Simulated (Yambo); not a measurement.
# BaTe (Fm-3m) in Yambo: convergence with bands in self energy

Aim: find how far bands in self energy must go before the results for BaTe settle, at PBEsol. This setting moves, with any that are tied to it; all else stays.

Everything below comes from runs of Yambo 5.3.0. Logs are shortened: lines on timing, memory, paths and dates and some standing lists are left out, and cuts for length are marked.

## (1) The structure

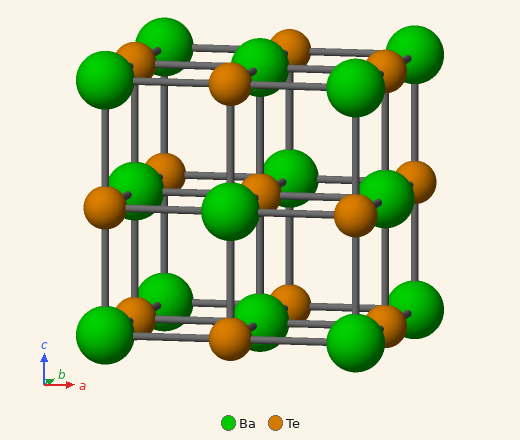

The structure, seen slightly off an axis (barium green, tellurium orange).

## (2) With bands in self energy 33

Contents of g0w03.in:

```
gw0
dyson
el_el_corr
rim_cut
HF_and_locXC
ppa
em1d
RandQpts= 1000000
RandGvec= 50 RL
EXXRLvcs= 80 Ry
VXCRLvcs= 80 Ry
Chimod= "HARTREE"
% BndsRnXp
 1 | 133 |
%
NGsBlkXp= 8 Ry
% LongDrXp
 1 | 1 | 1 |
%
PPAPntXp= 27.21138 eV
% GbndRnge
 1 | 33 |
%
GTermKind= "none"
DysSolver= "n"
ExtendOut
% QPkrange
 1 | 1 | 13 | 14 |
 7 | 7 | 13 | 14 |
%
```

Contents of scf.in:

```
&CONTROL
  calculation = 'scf'
  prefix = 'pwscf'
  outdir = './tmp'
  pseudo_dir = './pseudo'
/
&SYSTEM
  ibrav = 0
  nat = 2
  ntyp = 2
  ecutwfc = 80
  nbnd = 20
  occupations = 'smearing'
  smearing = 'fd'
  degauss = 0.00367493
  force_symmorphic = .true.
/
&ELECTRONS
  conv_thr = 4d-10
  electron_maxstep = 120
  mixing_beta = 0.5
/
ATOMIC_SPECIES
Ba   137.3270 Ba.upf
Te   127.6000 Te.upf
CELL_PARAMETERS angstrom
   0.0000000000    3.4100000000    3.4100000000
   3.4100000000    0.0000000000    3.4100000000
   3.4100000000    3.4100000000    0.0000000000
ATOMIC_POSITIONS crystal
Ba     0.0000000000    0.0000000000    0.0000000000
Te     0.5000000000    0.5000000000    0.5000000000
K_POINTS automatic
8 8 8 0 0 0
```

Contents of nscf.in:

```
&CONTROL
  calculation = 'nscf'
  prefix = 'pwscf'
  outdir = './tmp'
  pseudo_dir = './pseudo'
/
&SYSTEM
  ibrav = 0
  nat = 2
  ntyp = 2
  ecutwfc = 80
  nbnd = 133
  occupations = 'fixed'
  force_symmorphic = .true.
/
&ELECTRONS
  conv_thr = 1d-08
  diago_full_acc = .true.
  diago_thr_init = 1d-06
/
ATOMIC_SPECIES
Ba   137.3270 Ba.upf
Te   127.6000 Te.upf
CELL_PARAMETERS angstrom
   0.0000000000    3.4100000000    3.4100000000
   3.4100000000    0.0000000000    3.4100000000
   3.4100000000    3.4100000000    0.0000000000
ATOMIC_POSITIONS crystal
Ba     0.0000000000    0.0000000000    0.0000000000
Te     0.5000000000    0.5000000000    0.5000000000
K_POINTS automatic
4 4 4 0 0 0
```

Potentials or basis: PseudoDojo 0.4.1 SR PBEsol standard.

Started as:

```sh
$ OMP_NUM_THREADS=1 pw.x -in scf.in > scf.out
$ OMP_NUM_THREADS=1 pw.x -in nscf.in > nscf.out
$ cd tmp/pwscf.save; p2y; mv SAVE ../..; cd ../..
$ OMP_NUM_THREADS=1 yambo
$ mkdir -p g0w03; ln -s $PWD/g0w00/ndb.pp* g0w03/
$ mkdir -p g0w03; ln -s $PWD/g0w00/ndb.RIM g0w03/
$ OMP_NUM_THREADS=1 yambo -F g0w03.in -J g0w03 -C g0w03_out
```

Yambo's report:

```text
[... sections 02.01 to 02.04 as in the set-up run ...]

  [02.05] Energies & Occupations
  ==============================

  [X] === General ===
  [X] Electronic Temperature                        :  0.000000  0.000000 [eV K]
  [X] Bosonic    Temperature                        :  0.000000  0.000000 [eV K]
  [X] Finite Temperature mode                       : no
  [X] El. density                                   :  0.32785E+24 [cm-3]
  [X] Fermi Level                                   :  7.307688 [eV]

  [X] === Gaps and Widths ===
  [X] Conduction Band Min                           :  1.283464 [eV]
  [X] Valence Band Max                              :  0.000000 [eV]
  [X] Filled Bands                                  :  13
  [X] Empty Bands                                   :   14  133
  [X] Direct Gap                                    :  1.654868 [eV]
  [X] Direct Gap localized at k                     :   7
  [X] Indirect Gap                                  :  1.283464 [eV]
  [X] Indirect Gap between kpts                     :   1   7
  [X] Last valence band width                       :  1.280965 [eV]
  [X] 1st conduction band width                     :  2.896893 [eV]

 [03] Transferred momenta grid and indexing
 ==========================================

 IBZ Q-points                                      :   8
 BZ  Q-points                                      :   64

 K/Q-points units:
 rlu = crystal or reduced units; cc = cartesian coordinates; iku = interal k-units

 Q [1]          [rlu]:  0.000000  0.000000  0.000000
 Q [2]          [rlu]:  0.38843E-17  0.38843E-17  0.25000
 Q [3]          [rlu]: -0.77686E-17 -0.77686E-17 -0.50000
 Q [4]          [rlu]:  0.32340E-16  0.25000      0.25000
[... 139 lines left out ...]
  - E  : QP energy  - Z   : Renormalization factor
  - So : Sc(Eo)     - S   : Sc(E)
  - dSp: Sc derivative precision

  - lXC: Local XC (Perdew, Burke & Ernzerhof SOL(X)+Perdew, Burke & Ernzerhof SOL(C))
  -nlXC: non-Local XC (Hartree-Fock)

  QP [eV] @ K [1] (iku):  0.000000  0.000000  0.000000
   B=13 Eo=  0.00 E= -0.47 E-Eo= -0.47 Re(Z)=0.82 Im(Z)=-0.123357E-2 nlXC= -14.7053 lXC= -11.7686 So=  2.36064
   B=14 Eo=  2.85 E=  3.71 E-Eo=  0.86 Re(Z)=0.82 Im(Z)=-0.210731E-2 nlXC= -4.50337 lXC= -8.65640 So= -3.10822

  QP [eV] @ K [7] (iku): -0.500000  0.000000  0.000000
   B=13 Eo= -0.37 E= -0.89 E-Eo= -0.52 Re(Z)=0.81 Im(Z)=-0.127115E-2 nlXC= -14.5772 lXC= -11.5149 So=  2.42133
   B=14 Eo=  1.28 E=  1.87 E-Eo=  0.58 Re(Z)=0.83 Im(Z)=-0.139105E-2 nlXC= -4.32155 lXC= -7.85720 So= -2.82906

  [WR./g0w03//ndb.QP]-------------------------------------------------------------
   Lattice constants                                :  6.443966  6.443966  6.443966
   Coulomb cutoff potential                         : none
   Electronic Temperature                           :  0.000000 [K]
   Bosonic    Temperature                           :  0.000000 [K]
   Green`s function   energies                      : Perdew, Burke & Ernzerhof SOL(X)+Perdew, Burke & Ernzerhof SOL(C)
   wavefunctions                                    : Perdew, Burke & Ernzerhof SOL(X)+Perdew, Burke & Ernzerhof SOL(C)
   PPA    diel. fun.  energies                      : Perdew, Burke & Ernzerhof SOL(X)+Perdew, Burke & Ernzerhof SOL(C)
   wavefunctions                                    : Perdew, Burke & Ernzerhof SOL(X)+Perdew, Burke & Ernzerhof SOL(C)
   QP tot states                                    :   4
   GW solver                                        : Newton
   GW approximation                                 : PPA
   PPA imaginary Energy                             :  27.21138 ev
   RIM G`s                                          :   51
   RIM random pts                                   :  1000000
   dS/dw steps                                      :  2
   dS/dw step                                       :  0.100000 ev
   X G`s                                            :  229 used
   X G`s                                            :  229 disk
   X bands                                          :    1  133
   X poles                                          :  100.0000 o/o
   X e/h E range                                    : -1.000000 -1.000000 ev
   X Hxc Kernel                                     : HARTREE
   X BZ energy Double Grid                          : no
   X Optical Averaged directions                    : none
   Sc/G bands                                       :    1   33
   Sc/G damping                                     :  0.100000 ev
   Sc bands terminator                              : no
   Sx RL components                                 :   6567

   QP @ state[ 1 ] K range                          :  1  1
   QP @ state[ 1 ] b range                          :  13  14
   QP @ state[ 2 ] K range                          :   7   7
   QP @ state[ 2 ] b range                          :  13  14
   GF energies kind                                 : Perdew, Burke & Ernzerhof SOL(X)+Perdew, Burke & Ernzerhof SOL(C)
   GF WF`s kind                                     : Perdew, Burke & Ernzerhof SOL(X)+Perdew, Burke & Ernzerhof SOL(C)
   Xs energies kind                                 : Perdew, Burke & Ernzerhof SOL(X)+Perdew, Burke & Ernzerhof SOL(C)
   Xs WF`s kind                                     : Perdew, Burke & Ernzerhof SOL(X)+Perdew, Burke & Ernzerhof SOL(C)
```

Results:

```
Band gap on the k mesh, mean-field start          : 1.28 eV, indirect (least direct gap 1.65 eV)
Quasiparticle gap                                 : 2.34 eV
Least direct quasiparticle gap                    : 2.76 eV
Quasiparticle gap at Γ                            : 4.18 eV
Band gap of the same states before the correction : 1.28 eV
```

## (3) With bands in self energy 53

Contents of g0w04.in:

```
gw0
dyson
el_el_corr
rim_cut
HF_and_locXC
ppa
em1d
RandQpts= 1000000
RandGvec= 50 RL
EXXRLvcs= 80 Ry
VXCRLvcs= 80 Ry
Chimod= "HARTREE"
% BndsRnXp
 1 | 133 |
%
NGsBlkXp= 8 Ry
% LongDrXp
 1 | 1 | 1 |
%
PPAPntXp= 27.21138 eV
% GbndRnge
 1 | 53 |
%
GTermKind= "none"
DysSolver= "n"
ExtendOut
% QPkrange
 1 | 1 | 13 | 14 |
 7 | 7 | 13 | 14 |
%
```

scf.in is that of step 2.

nscf.in is that of step 2.

Potentials or basis: PseudoDojo 0.4.1 SR PBEsol standard.

Started as:

```sh
$ OMP_NUM_THREADS=1 pw.x -in scf.in > scf.out
$ OMP_NUM_THREADS=1 pw.x -in nscf.in > nscf.out
$ cd tmp/pwscf.save; p2y; mv SAVE ../..; cd ../..
$ OMP_NUM_THREADS=1 yambo
$ mkdir -p g0w04; ln -s $PWD/g0w00/ndb.pp* g0w04/
$ mkdir -p g0w04; ln -s $PWD/g0w00/ndb.RIM g0w04/
$ OMP_NUM_THREADS=1 yambo -F g0w04.in -J g0w04 -C g0w04_out
```

It converged, with:

* Band gap on the k mesh, mean-field start: 1.28 eV, indirect (least direct gap 1.65 eV)
* Quasiparticle gap: 2.47 eV
* Least direct quasiparticle gap: 2.88 eV
* Quasiparticle gap at Γ: 4.24 eV
* Band gap of the same states before the correction: 1.28 eV

## (4) With bands in self energy 93

Contents of g0w05.in:

```
gw0
dyson
el_el_corr
rim_cut
HF_and_locXC
ppa
em1d
RandQpts= 1000000
RandGvec= 50 RL
EXXRLvcs= 80 Ry
VXCRLvcs= 80 Ry
Chimod= "HARTREE"
% BndsRnXp
 1 | 133 |
%
NGsBlkXp= 8 Ry
% LongDrXp
 1 | 1 | 1 |
%
PPAPntXp= 27.21138 eV
% GbndRnge
 1 | 93 |
%
GTermKind= "none"
DysSolver= "n"
ExtendOut
% QPkrange
 1 | 1 | 13 | 14 |
 7 | 7 | 13 | 14 |
%
```

scf.in is that of step 3.

nscf.in is that of step 3.

Started as:

```sh
$ OMP_NUM_THREADS=1 pw.x -in scf.in > scf.out
$ OMP_NUM_THREADS=1 pw.x -in nscf.in > nscf.out
$ cd tmp/pwscf.save; p2y; mv SAVE ../..; cd ../..
$ OMP_NUM_THREADS=1 yambo
$ mkdir -p g0w05; ln -s $PWD/g0w00/ndb.pp* g0w05/
$ mkdir -p g0w05; ln -s $PWD/g0w00/ndb.RIM g0w05/
$ OMP_NUM_THREADS=1 yambo -F g0w05.in -J g0w05 -C g0w05_out
```

Results (log left out):

```
Band gap on the k mesh, mean-field start          : 1.28 eV, indirect (least direct gap 1.65 eV)
Quasiparticle gap                                 : 2.59 eV
Least direct quasiparticle gap                    : 2.98 eV
Quasiparticle gap at Γ                            : 4.31 eV
Band gap of the same states before the correction : 1.28 eV
```

## (5) With bands in self energy 133

Contents of g0w01.in:

```
gw0
dyson
el_el_corr
rim_cut
HF_and_locXC
ppa
em1d
RandQpts= 1000000
RandGvec= 50 RL
EXXRLvcs= 80 Ry
VXCRLvcs= 80 Ry
Chimod= "HARTREE"
% BndsRnXp
 1 | 133 |
%
NGsBlkXp= 8 Ry
% LongDrXp
 1 | 1 | 1 |
%
PPAPntXp= 27.21138 eV
% GbndRnge
 1 | 133 |
%
GTermKind= "none"
DysSolver= "n"
ExtendOut
% QPkrange
 1 | 1 | 13 | 14 |
 7 | 7 | 13 | 14 |
%
```

scf.in is that of step 4.

nscf.in is that of step 4.

Started as:

```sh
$ OMP_NUM_THREADS=1 pw.x -in scf.in > scf.out
$ OMP_NUM_THREADS=1 pw.x -in nscf.in > nscf.out
$ cd tmp/pwscf.save; p2y; mv SAVE ../..; cd ../..
$ OMP_NUM_THREADS=1 yambo
$ mkdir -p g0w01; ln -s $PWD/g0w00/ndb.pp* g0w01/
$ mkdir -p g0w01; ln -s $PWD/g0w00/ndb.RIM g0w01/
$ OMP_NUM_THREADS=1 yambo -F g0w01.in -J g0w01 -C g0w01_out
```

The run converged. Its results:

- Band gap on the k mesh, mean-field start: 1.28 eV, indirect (least direct gap 1.65 eV)
- Quasiparticle gap: 2.62 eV
- Least direct quasiparticle gap: 3.01 eV
- Quasiparticle gap at Γ: 4.33 eV
- Band gap of the same states before the correction: 1.28 eV

## (6) Result

```csv
bands in self energy,quasiparticle gap at the points computed (eV)
33,2.337
53,2.475
93,2.588
133,2.622
```

Against the tightest run, the quasiparticle gap at the points computed stays within 0.05 eV from 93 on. The tightest run that finished is the yardstick and may itself not be fully converged.

Caveats: the potentials hold a filled d shell without the s and p states of that shell, which can shift GW gaps by tenths of an eV, either way; this release of the barium file is off; this version prints the column dSc/dw multiplied by 27.2; spin-orbit coupling is left out, which moves the levels of the heavy elements.

Timing: 4 timed runs behind this (inputs of 2 atoms) took 22 to 72 s of wall time each, on one thread of Intel Xeon Platinum 8488C (Sapphire Rapids). The hosts were shared with other jobs, which can slow a run. The ground-state runs before Yambo's aren't counted.
